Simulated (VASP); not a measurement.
**Run report: W, geometry relaxation (part 2 of 2)**

Continued. System: W (1 atom in the cell). Method: Kohn-Sham DFT of a periodic cell, RPBE, VASP PAW PBE potentials, recommended, no spin polarisation (VASP 6.6.1); cutoff 600 eV, 12×12×12 k-mesh, fermi-dirac of 0.05 eV. The structure derives from an entry of the Crystallography Open Database.

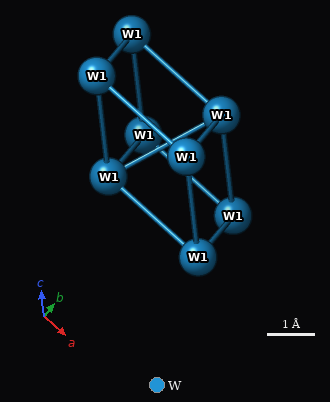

**Figure 1.** The geometry at step 2 of the log (ball-and-stick view of the cell of the calculation, seen slightly off an axis; atoms are numbered from 1 in the order of the input).

## Parts of OUTCAR, continued
```
  energy  without entropy=      -12.3858841706  energy(sigma->0) =      -12.38817250

--------------------------------------- Ionic step        2  -------------------------------------------

 number of electron      14.0000003 magnetization

 E-fermi :   9.4687     XC(G=0): -12.7947     alpha+bet :-15.8031

 val. band max:        9.3898348546   @ k =   0.0833   0.0833   0.0000
 cond. band min:       9.4993192419   @ k =  -0.2500   0.3333   0.1667
 fundamental gap:      0.1094843874
 Fermi energy:         9.4686682434

 k-point     1 :       0.0000    0.0000    0.0000
  band No.  band energies     occupation
      1     -64.8586      2.00000
      2     -28.5804      2.00000
      3     -28.5804      2.00000
      4     -28.5804      2.00000
      5       0.7456      2.00000
      6       8.5581      2.00000
      7       8.5581      2.00000
      8       8.5581      2.00000
      9      11.5194      0.00000
     10      11.5194      0.00000
     11      23.7161      0.00000

 k-point     2 :       0.0833    0.0000    0.0000
  band No.  band energies     occupation
      1     -64.8540      2.00000
      2     -28.6362      2.00000
      3     -28.5985      2.00000
      4     -28.5804      2.00000
      5       1.0277      2.00000
      6       8.3973      2.00000
      7       8.5175      2.00000
      8       8.8249      1.99999
      9      11.2892      0.00000
     10      11.5249      0.00000
     11      23.9266      0.00000

 k-point     3 :       0.1667    0.0000    0.0000
  band No.  band energies     occupation
      1     -64.8413      2.00000
      2     -28.7864      2.00000
      3     -28.6477      2.00000
      4     -28.5806      2.00000
      5       1.8146      2.00000
      6       7.9889      2.00000
      7       8.3136      2.00000
      8       9.6056      0.12152
      9      10.9615      0.00000
     10      11.5636      0.00000
     11      24.1938      0.00000

 k-point     4 :       0.2500    0.0000    0.0000
  band No.  band energies     occupation
      1     -64.8238      2.00000
      2     -28.9866      2.00000
      3     -28.7143      2.00000
      4     -28.5808      2.00000
      5       2.8920      2.00000
      6       7.4894      2.00000
      7       8.0099      2.00000
      8      10.8328      0.00000
      9      10.9824      0.00000
     10      11.6750      0.00000
     11      23.5322      0.00000

 k-point     5 :       0.3333    0.0000    0.0000
  band No.  band energies     occupation
      1     -64.8063      2.00000
      2     -29.1813      2.00000
      3     -28.7801      2.00000
      4     -28.5811      2.00000
      5       3.7946      2.00000
      6       7.0419      2.00000
      7       8.1742      2.00000
      8      11.2448      0.00000
      9      11.8653      0.00000
     10      12.3592      0.00000
     11      22.1769      0.00000

 [... the levels of 18 k-points are left out ...]

 k-point    24 :       0.4167    0.0833    0.0833
  band No.  band energies     occupation
      1     -64.7877      2.00000
      2     -29.3177      2.00000
      3     -28.8776      2.00000
      4     -28.6337      2.00000
      5       4.7260      2.00000
      6       6.5742      2.00000
      7       9.0690      1.99933
      8      11.5528      0.00000
      9      12.1908      0.00000
     10      15.6748      0.00000
     11      17.6878      0.00000

 [... further k-points ...]

------------------------ aborting loop because EDIFF is reached ----------------------------------------

  FORCE on cell =-STRESS in cart. coord.  units (eV):
  Direction    XX          YY          ZZ          XY          YZ          ZX
  --------------------------------------------------------------------------------------
  -------------------------------------------------------------------------------------
  Total       -2.9416151     -2.9416151     -2.9416151      0.0000000     -0.0000000      0.0000000
  in kB     -257.8339892   -257.8339892   -257.8339892      0.0000000     -0.0000000      0.0000000
  external PRESSURE =    -257.8339892 kB  Pullay stress =       0.0000000 kB

 VOLUME and BASIS-vectors are now :
 -----------------------------------------------------------------------------
  energy-cutoff  :      600.00
  volume of cell :       18.28
      direct lattice vectors                 reciprocal lattice vectors
    -1.659454786  1.659454786  1.659454786     0.000000000  0.301303780  0.301303780
     1.659454786 -1.659454786  1.659454786     0.301303780  0.000000000  0.301303780
     1.659454786  1.659454786 -1.659454786     0.301303780  0.301303780  0.000000000

 POSITION                                       TOTAL-FORCE (eV/Angst)
 -----------------------------------------------------------------------------------
      0.00000     -0.00000      0.00000         0.000000     -0.000000      0.000000
 -----------------------------------------------------------------------------------
    total drift:                                0.000000      0.000000      0.000000

  FREE ENERGIE OF THE ION-ELECTRON SYSTEM (eV)
  ---------------------------------------------------
  free  energy   TOTEN  =       -12.2385471640 eV

  energy  without entropy=      -12.2353780649  energy(sigma->0) =      -12.23696261

--------------------------------------- Ionic step        3  -------------------------------------------

 number of electron      14.0000002 magnetization

------------------------ aborting loop because EDIFF is reached ----------------------------------------

  FORCE on cell =-STRESS in cart. coord.  units (eV):
  Direction    XX          YY          ZZ          XY          YZ          ZX
  --------------------------------------------------------------------------------------
  -------------------------------------------------------------------------------------
  Total       -0.0426445     -0.0426445     -0.0426445      0.0000000     -0.0000000      0.0000000
  in kB       -4.1661992     -4.1661992     -4.1661992      0.0000000     -0.0000000      0.0000000
  external PRESSURE =      -4.1661992 kB  Pullay stress =       0.0000000 kB

 VOLUME and BASIS-vectors are now :
 -----------------------------------------------------------------------------
  energy-cutoff  :      600.00
  volume of cell :       16.40
      direct lattice vectors                 reciprocal lattice vectors
    -1.600508497  1.600508497  1.600508497     0.000000000  0.312400716  0.312400716
     1.600508497 -1.600508497  1.600508497     0.312400716  0.000000000  0.312400716
     1.600508497  1.600508497 -1.600508497     0.312400716  0.312400716  0.000000000

 POSITION                                       TOTAL-FORCE (eV/Angst)
 -----------------------------------------------------------------------------------
      0.00000     -0.00000      0.00000         0.000000     -0.000000      0.000000
 -----------------------------------------------------------------------------------
    total drift:                                0.000000      0.000000     -0.000000

  FREE ENERGIE OF THE ION-ELECTRON SYSTEM (eV)
  ---------------------------------------------------
  free  energy   TOTEN  =       -12.4070093566 eV

  energy  without entropy=      -12.4031480813  energy(sigma->0) =      -12.40507872

--------------------------------------- Ionic step        4  -------------------------------------------

 number of electron      14.0000002 magnetization

 Free energy of the ion-electron system (eV)
  ---------------------------------------------------
  ext. energy  EPLUGINS =         0.00000000
  ---------------------------------------------------
  free energy    TOTEN  =       -12.40704032 eV

  energy without entropy =      -12.40315148  energy(sigma->0) =      -12.40509590

 E-fermi :  10.9507     XC(G=0): -13.4047     alpha+bet :-17.6386

 val. band max:       10.8554219192   @ k =   0.0833   0.0833   0.0000
 cond. band min:      10.9510606845   @ k =  -0.2500   0.3333   0.1667
 fundamental gap:      0.0956387652
 Fermi energy:        10.9506609267

 k-point     1 :       0.0000    0.0000    0.0000
  band No.  band energies     occupation
      1     -63.2058      2.00000
      2     -26.8090      2.00000
      3     -26.8090      2.00000
      4     -26.8090      2.00000
      5       1.6067      2.00000
      6       9.8881      2.00000
      7       9.8881      2.00000
      8       9.8881      2.00000
      9      13.2632      0.00000
     10      13.2632      0.00000
     11      25.4737      0.00000

 k-point     2 :       0.0833    0.0000    0.0000
  band No.  band energies     occupation
      1     -63.1981      2.00000
      2     -26.8918      2.00000
      3     -26.8351      2.00000
      4     -26.8094      2.00000
      5       1.9269      2.00000
      6       9.6967      2.00000
      7       9.8379      2.00000
      8      10.1976      2.00000
      9      12.9781      0.00000
     10      13.2668      0.00000
     11      25.7342      0.00000

 k-point     3 :       0.1667    0.0000    0.0000
  band No.  band energies     occupation
      1     -63.1771      2.00000
      2     -27.1132      2.00000
      3     -26.9057      2.00000
      4     -26.8103      2.00000
      5       2.8070      2.00000
      6       9.2146      2.00000
      7       9.5933      2.00000
      8      11.1032      0.09037
      9      12.5958      0.00000
     10      13.3084      0.00000
     11      26.1520      0.00000

 k-point     4 :       0.2500    0.0000    0.0000
  band No.  band energies     occupation
      1     -63.1482      2.00000
      2     -27.4057      2.00000
      3     -27.0007      2.00000
      4     -26.8116      2.00000
      5       3.9577      2.00000
      6       8.6320      2.00000
      7       9.2722      2.00000
      8      12.5293      0.00000
      9      12.6534      0.00000
     10      13.4434      0.00000
     11      25.6125      0.00000

 k-point     5 :       0.3333    0.0000    0.0000
  band No.  band energies     occupation
      1     -63.1193      2.00000
      2     -27.6876      2.00000
      3     -27.0942      2.00000
      4     -26.8130      2.00000
      5       4.7953      2.00000
      6       8.1151      2.00000
      7       9.5857      2.00000
      8      12.9949      0.00000
      9      13.6855      0.00000
     10      14.3132      0.00000
     11      24.1656      0.00000

 [... the levels of 18 k-points are left out ...]

 k-point    24 :       0.4167    0.0833    0.0833
  band No.  band energies     occupation
      1     -63.0883      2.00000
      2     -27.8838      2.00000
      3     -27.2374      2.00000
      4     -26.8913      2.00000
      5       5.6331      2.00000
      6       7.5998      2.00000
      7      10.6981      1.98727
      8      13.3741      0.00000
      9      14.1156      0.00000
     10      18.1536      0.00000
     11      20.5656      0.00000

 [... further k-points ...]

------------------------ aborting loop because EDIFF is reached ----------------------------------------

  FORCE on cell =-STRESS in cart. coord.  units (eV):
  Direction    XX          YY          ZZ          XY          YZ          ZX
  --------------------------------------------------------------------------------------
  -------------------------------------------------------------------------------------
  Total        0.0023833      0.0023833      0.0023833     -0.0000000     -0.0000000      0.0000000
  in kB        0.2331593      0.2331593      0.2331593     -0.0000000     -0.0000000      0.0000000
  external PRESSURE =       0.2331593 kB  Pullay stress =       0.0000000 kB

 VOLUME and BASIS-vectors are now :
 -----------------------------------------------------------------------------
  energy-cutoff  :      600.00
  volume of cell :       16.38
      direct lattice vectors                 reciprocal lattice vectors
    -1.599772752  1.599772752  1.599772752     0.000000000  0.312544391  0.312544391
     1.599772752 -1.599772752  1.599772752     0.312544391  0.000000000  0.312544391
     1.599772752  1.599772752 -1.599772752     0.312544391  0.312544391  0.000000000

 POSITION                                       TOTAL-FORCE (eV/Angst)
 -----------------------------------------------------------------------------------
      0.00000     -0.00000      0.00000         0.000000      0.000000      0.000000
 -----------------------------------------------------------------------------------
    total drift:                                0.000000      0.000000      0.000000

  FREE ENERGIE OF THE ION-ELECTRON SYSTEM (eV)
  ---------------------------------------------------
  free  energy   TOTEN  =       -12.4070403164 eV

  energy  without entropy=      -12.4031514848  energy(sigma->0) =      -12.40509590

 reached required accuracy - stopping structural energy minimisation
```

## CONTCAR
```
W
   1.00000000000000
    -1.5997727518707283    1.5997727518707283    1.5997727518707283
     1.5997727518707283   -1.5997727518707283    1.5997727518707283
     1.5997727518707283    1.5997727518707283   -1.5997727518707283
  W
     1
Direct
     0.0000000000000000    0.0000000000000000    0.0000000000000000

  0.00000000E+00  0.00000000E+00  0.00000000E+00
```

## Trajectory as extended XYZ (Å, eV, eV/Å), 4 frames, from step=0 to step=3
```
1
Lattice="-1.5823 1.5823 1.5823 1.5823 -1.5823 1.5823 1.5823 1.5823 -1.5823" Properties=species:S:1:pos:R:3:forces:R:3 step=0 energy=-12.39046
W     0.0000    0.0000    0.0000    0.0000   0.0000   0.0000
1
Lattice="-1.6595 1.6595 1.6595 1.6595 -1.6595 1.6595 1.6595 1.6595 -1.6595" Properties=species:S:1:pos:R:3:forces:R:3 step=1 energy=-12.23855
W     0.0000    0.0000    0.0000    0.0000   0.0000   0.0000
1
Lattice="-1.6005 1.6005 1.6005 1.6005 -1.6005 1.6005 1.6005 1.6005 -1.6005" Properties=species:S:1:pos:R:3:forces:R:3 step=2 energy=-12.40701
W     0.0000    0.0000    0.0000    0.0000   0.0000   0.0000
1
Lattice="-1.5998 1.5998 1.5998 1.5998 -1.5998 1.5998 1.5998 1.5998 -1.5998" Properties=species:S:1:pos:R:3:forces:R:3 step=3 energy=-12.40704
W     0.0000    0.0000    0.0000    0.0000   0.0000   0.0000
```

The run was set up as follows.

## INCAR
```
ALGO = Fast
EDIFF = 1E-6
EDIFFG = -0.02
ENCUT = 600
GGA = RP
IBRION = 2
ISIF = 3
ISMEAR = -1
LASPH = T
LCHARG = F
LREAL = F
LWAVE = F
NELM = 60
NSW = 60
PREC = Accurate
SIGMA = 0.05
```

## KPOINTS
```
k-points
0
Gamma
  12 12 12
```

## POSCAR
```
W
1.0
   -1.5823450000      1.5823450000      1.5823450000
    1.5823450000     -1.5823450000      1.5823450000
    1.5823450000      1.5823450000     -1.5823450000
W
1
Direct
    0.0000000000      0.0000000000      0.0000000000
```

Run as:
```bash
cat potpaw_PBE.64/W_sv/POTCAR > POTCAR
mpirun -np 1 vasp_std > vasp.out
```

## Key numbers

```csv
quantity,value
outcome,converged
space group (tolerance 0.01 Å),Im-3m (229)
electrons treated,14
free energy,−12.4070 eV
Fermi energy,10.951 eV
gap on the k-point mesh,none (metallic)
pressure,0.02 GPa
final volume,16.38 Å³
largest force (length of the vector) at the end,under 0.001 eV/Å
final cell,"a = 2.771 Å, b = 2.771 Å, c = 2.771 Å, α = 109.47°, β = 109.47°, γ = 109.47°"
hardware,"1 thread of Intel Xeon (Sapphire Rapids), 256 GiB of memory available, shared host"
```

## Remarks

Spin–orbit coupling is left out, which matters for W.
